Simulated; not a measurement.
# Sc4Al8S: single-point calculation

- system: Sc4Al8S (slab, 13 atoms in the cell)
- method: DFT PBE, scalar-relativistic, plane waves, PAW, no spin polarisation

The structure derives from a Materials Project entry. It belongs to a series of runs on one base structure; here: S lifted by +1.20 A from its best place. Figures and captions count atoms from 1; the log counts them from 0 in places.

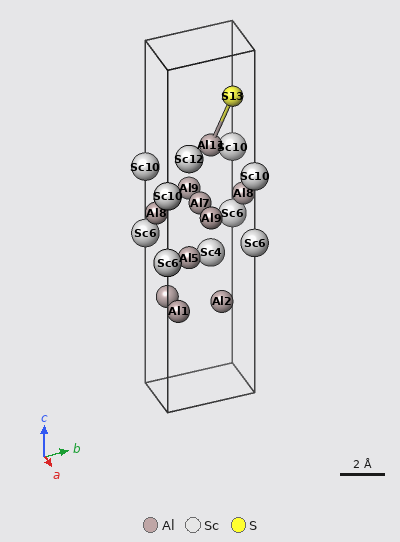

The structure as given in the input (ball-and-stick view of the cell of the calculation, with the vacuum cut short, seen slightly off an axis; atoms are numbered from 1 in the order of the input). An atom can appear more than once, as a periodic image.

### Results in brief

| quantity | value |
| --- | --- |
| outcome | converged |
| electrons treated | 74 |
| free energy | −13746.3320 eV |
| work function, top face | 6.51 eV |
| work function, bottom face | 4.29 eV |
| Fermi energy | −0.225 eV |
| gap on the k-point mesh | none (metallic) |
| work function (upper face) | 6.51 eV |
| largest force (length of the vector) | 3.174 eV/Å |
| hardware | 2 threads of Intel Xeon (Granite Rapids), 32 GiB of memory available, shared host |
| wall time | 17 s (CPU time 33 s) |
| peak memory | 0.99 GiB |

### Remarks

Warnings of the run: the exchange-correlation potential is rough where the density is thin.

### Input
```yaml
crystal:
  lattice:
    - [5.3645330336, 0.0, 0.0]
    - [-2.6822665168, 4.6458218866, 0.0]
    - [0.0, 0.0, 26.1176996804]
  atoms:
    - { symbol: Al, position: [0.8333333333, 0.1666666667, 0.3254497947] }
    - { symbol: Al, position: [0.8333333333, 0.6666666667, 0.3254497947] }
    - { symbol: Al, position: [0.3333333333, 0.1666666666, 0.3254497947] }
    - { symbol: Sc, position: [0.3333333333, 0.6666666666, 0.3883399459] }
    - { symbol: Al, position: [0.6666666667, 0.3333333333, 0.4093033296] }
    - { symbol: Sc, position: [0.0, 0.0, 0.4302667133] }
    - { symbol: Al, position: [0.4990946122, 0.5009053878, 0.4947432427] }
    - { symbol: Al, position: [0.4990946122, -0.0018107756, 0.4947432427] }
    - { symbol: Al, position: [0.0018107756, 0.5009053878, 0.4947432427] }
    - { symbol: Sc, position: [0.0, 0.0, 0.552865528] }
    - { symbol: Al, position: [0.3333333333, 0.6666666666, 0.5863871257] }
    - { symbol: Sc, position: [0.6666666667, 0.3333333333, 0.591150491] }
    - { symbol: S, position: [0.6666666667, 0.8333333333, 0.6886021392] }
basis:
  ecutwfc: 420
kpoints:
  mp_grid: { grid: [6, 6, 1] }
hamiltonian:
  xc: pbe
scf:
  occupations: { method: gaussian, width: 0.1 }
output:
  forces: true
  stress: true
  eigenvalues: true
  write_density: true
  write_potential: true
  elf: true
  volumetric_format: npy
efield:
  axis: 3
  dipole_correction: true
  ramp_width: 0.04
```

Command:
```bash
dft run input.yaml --threads 2 --pin off --max-ram 5120MiB --backend cpu --events-out ev --progress --plain --runs-dir out
```

### The program's output
```
Engine: dft, x86_64-unknown-linux-gnu
Pseudopotentials: kind: paw
Pseudopotential: Al, paw, valence charge 3, recommended cutoff 420 eV (normal), Al.paw
Pseudopotential: Sc, paw, valence charge 11, recommended cutoff 420 eV (normal), Sc.paw
Pseudopotential: S, paw, valence charge 6, recommended cutoff 420 eV (normal), S.paw
Functional definition: PBE
  parameter kappa = 0.804
  parameter beta = 0.06672455060314922
  exchange = pbe_x(kappa = kappa, mu = beta*pi^2/3)
  correlation = pbe_c(beta = beta)
Crystal: 13 atoms, lattice volume = 650.923 Å³
Basis set: ecut = 420 eV, 12681 PW (Γ), exchange–correlation on 72×72×360 points (8 copies of the dense FFT grid, shifted against one another)
Bands: 50, of which v1, the nominal top of the filled ones, is band 37 counted from 1 (36 counted from 0)
Symmetry: 2 space group operations
Space group: Cm (ITA 8), of the structure as read, at distance tolerance 8.7e-5 Å
k-points: 13 of 36 (time reversal used)
Non-local potential: Al, projectors of the file, l = 0: 2, l = 1: 2, l = 2: 1
Non-local potential: Sc, projectors of the file, l = 0: 3, l = 1: 2, l = 2: 3, l = 3: 1
Non-local potential: S, projectors of the file, l = 0: 2, l = 1: 2, l = 2: 2
PAW form: soft (Blöchl's): semilocal exchange-correlation on the pseudo side does not see the compensation charge
PAW one-centre angular grid: Al, 110 points (default); XC on 64 Gauss nodes
PAW one-centre angular grid: Sc, 590 points (default); XC on 64 Gauss nodes
PAW one-centre angular grid: S, 110 points (default); XC on 64 Gauss nodes
Initial density: superposition of atomic densities (neutral atoms: chi_scale 0, normalization atom), corrected by the library's trained network
Initial wavefunctions: pseudopotential atomic-orbital guess
Functional: x = pbe(κ = 0.804, μ = 0.2195149727645171), c = pbe(β = 0.06672455060314922)
SCF iter   1: F=—  HF=-13747.520966 eV  |F-HF|=—  |Δ(HF+E_count)|=         —  Δρ=3.00e-2  dr2=7.95e1  ethr=1.77e-3  p=-0.392 e·Å  D=-1.09e-1 V/Å  ΔV_dip=2.85 eV  dr2_dipole=2.91e1  V_vac-E_F(+/−)=7.11/4.27 eV  ⟨swp⟩=9.4  Hψ=3636  notcnv=0
efield: sawtooth ramp at fractional position 0.9870 (placed from the atoms, in the widest stretch of the axis that holds none; the zero of the levels goes with the place), width 0.0400; the density the first Hamiltonian is built on has a dipole p = -0.392 e·Å; the dipole correction subtracts the counter field D = -1.09e-1 V/Å, which shifts the + side's vacuum level by +2.85 eV against the − side's; the planar-averaged density in the ramp window peaks in size at 2.7e-6 e/Å³
preconditioner: auto → LDOS  [metal: Δε(μ)=0.059 eV  Ē_g=4.610 eV  σ=0.100 eV  W_gap=0.31  n_scr=80 (ndim 8)  ℏωp=9.4 eV  f_vac=0.518  D(μ)=11.14/eV (n_scr^D=68)  β→1.0]
SCF iter   2: F=—  HF=-13747.383159 eV  |F-HF|=—  |Δ(HF+E_count)|=   1.38e-1  Δρ=2.24e-2  dr2=9.57e0  ethr=1.77e-3  p=-0.250 e·Å  D=-6.95e-2 V/Å  ΔV_dip=1.82 eV  dr2_dipole=2.42e0  V_vac-E_F(+/−)=6.05/4.23 eV  ⟨swp⟩=3.2  Hψ=1350  notcnv=0  defer=51
SCF iter   3: F=—  HF=-13746.822189 eV  |F-HF|=—  |Δ(HF+E_count)|=   5.61e-1  Δρ=1.37e-2  dr2=7.21e0  ethr=1.77e-3  p=-0.236 e·Å  D=-6.57e-2 V/Å  ΔV_dip=1.72 eV  dr2_dipole=2.35e0  V_vac-E_F(+/−)=6.03/4.31 eV  ⟨swp⟩=2.1  Hψ=1008  notcnv=0  defer=51
SCF iter   4: F=—  HF=-13746.415524 eV  |F-HF|=—  |Δ(HF+E_count)|=   4.07e-1  Δρ=4.81e-3  dr2=1.54e0  ethr=1.77e-3  p=-0.261 e·Å  D=-7.26e-2 V/Å  ΔV_dip=1.90 eV  dr2_dipole=5.50e-1  V_vac-E_F(+/−)=6.24/4.34 eV  ⟨swp⟩=2.0  Hψ=1052  notcnv=0  defer=50
SCF iter   5: F=—  HF=-13746.340417 eV  |F-HF|=—  |Δ(HF+E_count)|=   7.51e-2  Δρ=1.80e-3  dr2=1.64e-1  ethr=1.77e-3  p=-0.297 e·Å  D=-8.25e-2 V/Å  ΔV_dip=2.16 eV  dr2_dipole=3.85e-2  V_vac-E_F(+/−)=6.46/4.31 eV  ⟨swp⟩=1.1  Hψ=661  notcnv=0  defer=45
SCF iter   6: F=—  HF=-13746.340777 eV  |F-HF|=—  |Δ(HF+E_count)|=   3.61e-4  Δρ=2.04e-3  dr2=3.21e-1  ethr=2.22e-4  p=-0.318 e·Å  D=-8.83e-2 V/Å  ΔV_dip=2.31 eV  dr2_dipole=1.24e-1  V_vac-E_F(+/−)=6.59/4.28 eV  ⟨swp⟩=2.1  Hψ=942  notcnv=0  defer=47
SCF iter   7: F=—  HF=-13746.332369 eV  |F-HF|=—  |Δ(HF+E_count)|=   8.41e-3  Δρ=3.19e-4  dr2=3.72e-3  ethr=2.22e-4  p=-0.308 e·Å  D=-8.57e-2 V/Å  ΔV_dip=2.24 eV  dr2_dipole=1.31e-3  V_vac-E_F(+/−)=6.53/4.29 eV  ⟨swp⟩=1.2  Hψ=671  notcnv=0  defer=43
SCF iter   8: F=—  HF=-13746.332226 eV  |F-HF|=—  |Δ(HF+E_count)|=   1.42e-4  Δρ=1.16e-4  dr2=2.99e-4  ethr=5.02e-6  p=-0.307 e·Å  D=-8.52e-2 V/Å  ΔV_dip=2.23 eV  dr2_dipole=8.94e-5  V_vac-E_F(+/−)=6.52/4.29 eV  ⟨swp⟩=2.1  Hψ=889  notcnv=0  defer=43
SCF iter   9: F=—  HF=-13746.332237 eV  |F-HF|=—  |Δ(HF+E_count)|=   1.11e-5  Δρ=1.05e-4  dr2=7.73e-4  ethr=4.05e-7  p=-0.307 e·Å  D=-8.52e-2 V/Å  ΔV_dip=2.23 eV  dr2_dipole=2.63e-4  V_vac-E_F(+/−)=6.52/4.29 eV  ⟨swp⟩=2.1  Hψ=887  notcnv=0  defer=43
SCF iter  10: F=—  HF=-13746.332212 eV  |F-HF|=—  |Δ(HF+E_count)|=   2.48e-5  Δρ=1.03e-5  dr2=2.73e-6  ethr=4.05e-7  p=-0.306 e·Å  D=-8.51e-2 V/Å  ΔV_dip=2.22 eV  dr2_dipole=2.89e-7  V_vac-E_F(+/−)=6.51/4.29 eV  ⟨swp⟩=1.4  Hψ=612  notcnv=0  defer=43
SCF iter  11: F=—  HF=-13746.332043 eV  |F-HF|=—  |Δ(HF+E_count)|=   1.70e-4  Δρ=5.19e-6  dr2=6.12e-7  ethr=3.69e-9  p=-0.306 e·Å  D=-8.51e-2 V/Å  ΔV_dip=2.22 eV  dr2_dipole=1.08e-7  V_vac-E_F(+/−)=6.51/4.29 eV  ⟨swp⟩=3.3  Hψ=1102  notcnv=0  defer=43
SCF iter  12: F=—  HF=-13746.332043 eV  |F-HF|=—  |Δ(HF+E_count)|=   6.31e-8  Δρ=1.96e-6  dr2=1.62e-7  ethr=8.28e-10  p=-0.306 e·Å  D=-8.51e-2 V/Å  ΔV_dip=2.22 eV  dr2_dipole=4.80e-8  V_vac-E_F(+/−)=6.51/4.29 eV  ⟨swp⟩=2.0  Hψ=668  notcnv=0  defer=43
SCF iter  13: F=-13746.332043 eV  HF=-13746.332043 eV  |F-HF|=4.52e-8  |Δ(HF+E_count)|=   1.69e-8  Δρ=9.63e-7  dr2=4.58e-8  ethr=1.35e-10  p=-0.306 e·Å  D=-8.51e-2 V/Å  ΔV_dip=2.22 eV  dr2_dipole=1.29e-8  V_vac-E_F(+/−)=6.51/4.29 eV  ⟨swp⟩=24.0  Hψ=5283  notcnv=0
SCF 1 converged in 13 iterations: F = -13746.332043 eV  dr2 = 4.58e-8
  greatest PAW one-centre occupation: 0.998 electrons in one spin orbital (limit 2), on the Sc atom at site 5 (counted from 0), in its partial waves of l = 0
```

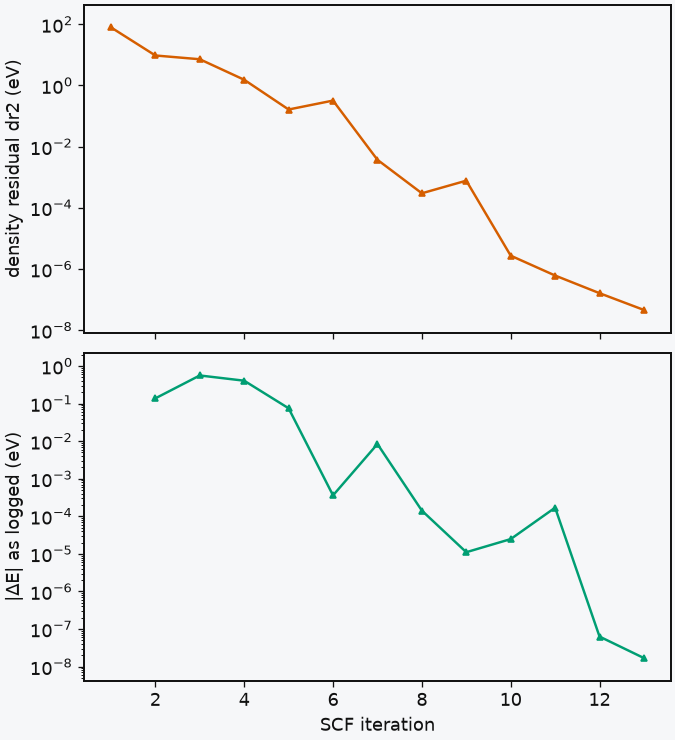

Convergence of the self-consistent field: density residual dr2 and size of the energy change against the SCF iteration. The residual comes down, with one marked jump up, by a factor of about 2.5, at step 9.

```
WARN: The output density's exchange-correlation potential varies sharply where the density is thin. Do not read a vacuum level from v_tot or v_xc, or from such a field of the output density. On a cell that repeats whose density bears no net charge and no dipole along the vacuum's axis use v_es (v_loc + v_h of the components); under efield.dipole_correction with no amplitude use v_es + v_field, which holds any external_charges[].barrier, or the levels of the report's work_function block, which leave it out; under a non-zero efield.amplitude the vacuum is tilted and has no level; on a cell that repeats and bears such a dipole with no correction it is tilted too, and efield.dipole_correction with no amplitude gives each side of its ramp a level where efield: is served; in a cell that repeats whose density bears a net charge (total_charge, or a fill off its count) it is curved and has none; of a slab under crystal.periodic whose density bears no net charge use v_es, which has a level on each side, short of where the two are joined; of another it falls or rises all the way out and has none; of a slab beside external_charges read slab_vacuum_level instead, which it has where they leave it neutral. The grid or the basis barely resolves most such structure, and the values can differ between equally converged runs; as a rule a tighter scf.convergence.dr2_threshold does not remove it. Where the density itself ripples (under the LDA too) a higher basis.ecutwfc lessens it. The files hold the spikes' plane waves up to the density's cutoff. Files: v_tot_of_output_density and the like, and their columns of v_z.tsv (output.write_potential); v_xc_of_output_density and the like, and their columns of v_comp_z.tsv (output.write_potential_components). Measured: with its Gaussian average of σ = 0.25 Å subtracted twice, the exchange-correlation potential is over 0.1 eV at 487 of the grid points where the equally averaged density (valence and model cores) is under 1e-3 e/Å³, and 0.431 eV at the most among them, at an averaged density of 9.7e-4 e/Å³. The input density's (outcome.potential() and, of a run that writes arrays, v_tot and v_xc) is over 0.1 eV, so measured, at 486 points of its own thin density, 0.431 eV at the most. See output.write_potential in the manual, Limitations
SCF converged after 13 iterations
Free energy (F): -13746.332043 eV
Harris-Foulkes:  -13746.332043 eV  (|F-HF|=4.52e-8)
Internal energy: -13746.278346 eV  (E = F + TS)
E sigma→0 (E₀):  -13746.305194 eV
Entropy (-TS):   -0.053697 eV (-4.131 meV/atom)
Fermi energy:    -0.225230 eV
Dipole field:    D = -0.084973 V/Å  (p = -0.305668 e·Å, saw-weighted, corrected)
Work function:   Φ+ = 6.5115 eV   Φ− = 4.2921 eV
Levels:          The Fermi level and band energies are counted from a zero that moves with the ramp; work functions are not
--- Per-component energies (eV) ---
  E_band       = -1231.636684
  E_kinetic    = 1318.308100
  E_local      = -38345.397839  (includes V_loc(G=0)·N_el)
  E_nonlocal   = 443.347129
  E_hartree    = 18339.557202
  E_xc         = -824.332172
  E_vxc        = -824.843898  (∫ρ·V_xc dr)
  E_paw        = -8161.502214  (= ΣΔE_a)
  E_vpaw       = -498.987251  (= ΣTr[D̂ρ^β])
  E_aug_tail   = 0.000026  (compensation charges beyond the density's cutoff)
  E_efield     = 0.012987  (sawtooth field / dipole correction)
  E_vefield    = -3.149078  (∫n·V_field dr)
  E_ewald      = 13483.728435
  E_smearing   = -0.053697  (= −TS)
  E_closure    = -0.000000  (closes the sum)
  Σ components = -13746.332043   (vs F -13746.332043, Δ=0.00e0)
--- Forces (eV/Å), atoms counted from 1 ---
  atom   1  Al     0.28707518    -0.15752785     0.10868763
  atom   2  Al     0.00711447     0.32737832     0.10868763
  atom   3  Al    -0.28441745    -0.16420849     0.11779668
  atom   4  Sc     0.00084326     0.00048685    -0.46044288
  atom   5  Al     0.07988740     0.04612301     0.05220184
  atom   6  Sc     0.00548394     0.00316616     0.22110472
  atom   7  Al     0.04310250     0.00552817     0.07116465
  atom   8  Al     0.02633879     0.03456377     0.07116465
  atom   9  Al    -0.11959248    -0.06904675    -0.10896574
  atom  10  Sc    -0.02865494    -0.01654394     0.48833083
  atom  11  Al     0.22347884     0.12902557     0.89699507
  atom  12  Sc     0.05380277     0.03106305     1.58935835
  atom  13  S     -0.29446324    -0.17000843    -3.15607580
  max |Σ_I F_I| component: 7.64e-6 eV/Å
--- Stress (GPa, compression-positive) ---
       -1.004175       0.180590      -0.270038
        0.180590      -1.212703      -0.155906
       -0.270038      -0.155906      -2.407511
  P = ⅓ Tr σ = -1.5415 GPa (-15.415 kbar)
--- Band table (eV; the first three rows and the last of 13) ---
  k-point 0: bands = ["-50.2305", "-49.9232", "-49.7707", "-49.7030", "-28.8936", "-28.8514", "-28.8196", "-28.6299", "-28.5231", "-28.5145", "-28.4207", "-28.4180", "-28.4162", "-28.4057", "-28.2744", "-28.2714", "-10.6976", "-9.4169", "-8.4877", "-6.2105", "-4.2872", "-3.7680", "-3.5417", "-3.5393", "-3.2451", "-2.7580", "-2.7410", "-2.3337", "-2.3330", "-2.2386", "-1.4863", "-1.4707", "-1.3603", "-1.2931", "-1.0250", "-0.6370", "-0.5748", "-0.4122", "-0.1971", "0.1305", "0.6183", "0.9678", "0.9784", "1.2486", "1.5537", "1.6602", "1.7357", "2.1178", "2.1713", "2.1935"]
  k-point 1: bands = ["-50.2303", "-49.9234", "-49.7700", "-49.7036", "-28.8935", "-28.8525", "-28.8202", "-28.6290", "-28.5237", "-28.5140", "-28.4321", "-28.4222", "-28.4103", "-28.3968", "-28.2748", "-28.2708", "-10.6907", "-9.2441", "-8.3313", "-6.2010", "-4.8325", "-4.6380", "-3.7628", "-3.7443", "-3.0499", "-2.9887", "-2.4937", "-2.2461", "-2.0136", "-1.9282", "-1.7591", "-1.4698", "-1.0940", "-1.0119", "-0.8374", "-0.6580", "-0.6021", "-0.2754", "-0.1456", "0.2288", "0.7625", "0.8799", "1.0835", "1.2587", "1.4142", "1.5586", "1.8160", "2.0100", "2.0875", "2.1797"]
  k-point 2: bands = ["-50.2300", "-49.9237", "-49.7687", "-49.7049", "-28.8932", "-28.8546", "-28.8216", "-28.6270", "-28.5254", "-28.5124", "-28.4410", "-28.4270", "-28.4135", "-28.3809", "-28.2791", "-28.2666", "-10.6773", "-8.7605", "-7.9106", "-6.6567", "-5.7717", "-5.0461", "-4.0349", "-3.8825", "-3.4653", "-3.2858", "-2.7760", "-2.3099", "-1.8982", "-1.6183", "-1.5037", "-1.0664", "-0.9570", "-0.7239", "-0.6482", "-0.4450", "-0.3621", "-0.1424", "0.0357", "0.2908", "0.6656", "1.0400", "1.1424", "1.1996", "1.2899", "1.4904", "1.5849", "1.7099", "1.9316", "2.0615"]
  k-point 12: bands = ["-50.2298", "-49.9239", "-49.7681", "-49.7056", "-28.8982", "-28.8470", "-28.8253", "-28.6265", "-28.5192", "-28.5189", "-28.4459", "-28.4275", "-28.4154", "-28.3727", "-28.2847", "-28.2623", "-10.6716", "-8.2860", "-7.6749", "-7.0559", "-6.4578", "-4.7642", "-4.2610", "-4.1455", "-3.4590", "-3.3998", "-2.8729", "-2.6026", "-1.7824", "-1.4624", "-1.4187", "-1.2454", "-0.8474", "-0.4331", "-0.4012", "-0.2589", "-0.2259", "-0.1617", "0.1948", "0.2645", "0.4943", "0.7729", "0.9116", "1.1753", "1.2522", "1.4876", "1.5470", "1.8742", "1.9504", "2.1079"]
```

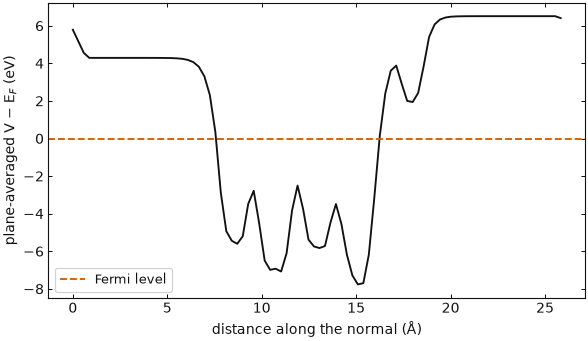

Plane average of the electrostatic potential energy of an electron across the cell, from the Fermi level. The vacuum level lies 6.51 eV above the Fermi level on the upper side and 4.29 eV on the lower.

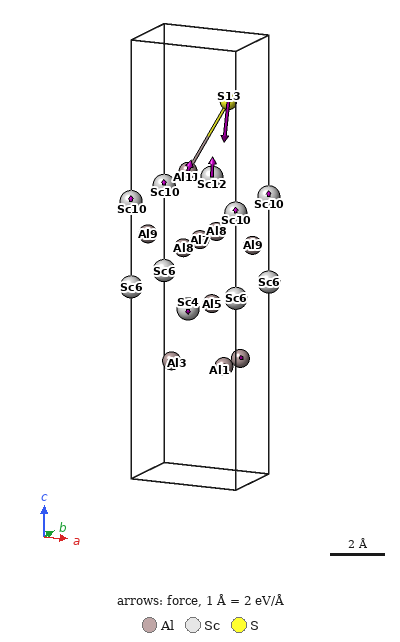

Forces on the atoms as pink arrows (ball-and-stick view of the cell of the calculation, with the vacuum cut short, seen slightly off an axis; atoms are numbered from 1 in the order of the input); the smallest are left out. The largest act on S13 (3.17 eV/Å); Sc12 (1.59 eV/Å). The geometry is not a stationary point of this energy.

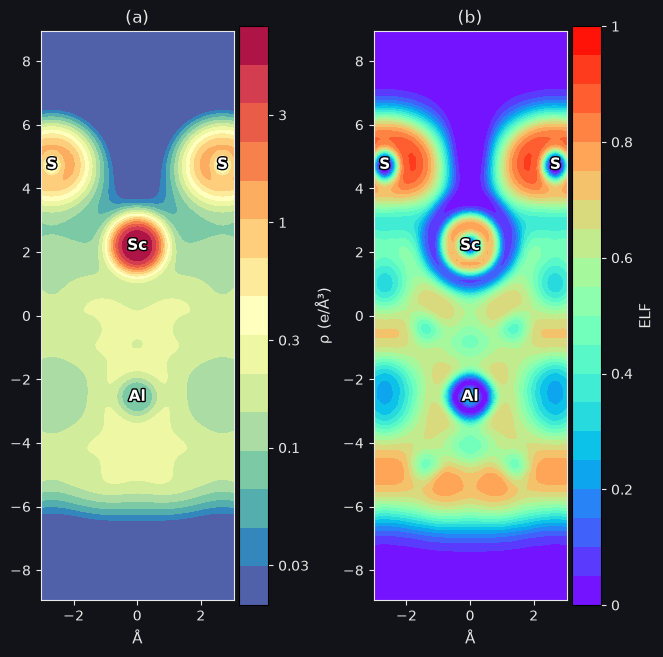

(a) valence electron density; (b) electron localisation function on the (100) plane of the calculation cell, a cut from vacuum to vacuum. The section cuts through Al, Sc and S sites. The density dies away to nearly zero in the vacuum. The strong features right at Sc lie inside the PAW spheres (semicore, d or f shells) and say nothing about bonding. In a PAW calculation such maps are meaningful between the atoms, not at the nuclei.
